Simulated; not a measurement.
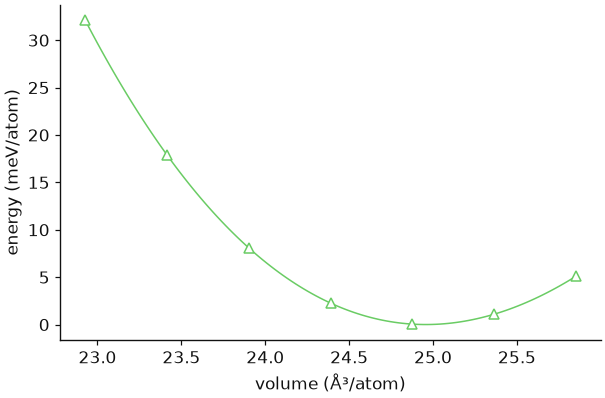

Plotted: energy against volume for SnS, space group Fm-3m (No. 225).

The given structure:
```xyz
2
Lattice="0.0000 2.9000 2.9000 2.9000 0.0000 2.9000 2.9000 2.9000 0.0000" Properties=species:S:1:pos:R:3 pbc="T T T"
Sn    2.9000    2.9000    2.9000
S     0.0000    0.0000    0.0000
```

Method: all-electron LAPW DFT, no spin polarisation; energies at scaled volumes of the given cell, shape and fractions fixed, counted from the fit's minimum, third-order Birch-Murnaghan fit. Level: PBE.

```
         setting                                   value
          k mesh                                   8×8×8
     occupations                             Fermi–Dirac
  smearing width                                 0.05 eV
      potentials  all electron LAPW, scalar relativistic
program settings              basis error eV/atom 0.0005
```

From this curve and the settings, what does the calculation give for the pressure at the same points?

The pressure falls from 5.45 GPa at volume 22.93 Å³/atom to −1.77 GPa at 25.85 Å³/atom, and changes sign near 24.96 Å³/atom.

```csv
volume (Å³/atom),pressure (GPa)
22.93,5.45
23.41,3.93
23.90,2.55
24.39,1.30
24.88,0.17
25.36,-0.85
25.85,-1.77
```

The PBE equation of state behind this (2 atoms in its input) took 42 s on one thread of AMD EPYC 7R13 (Zen 3). The host was shared, and the program was a development build.
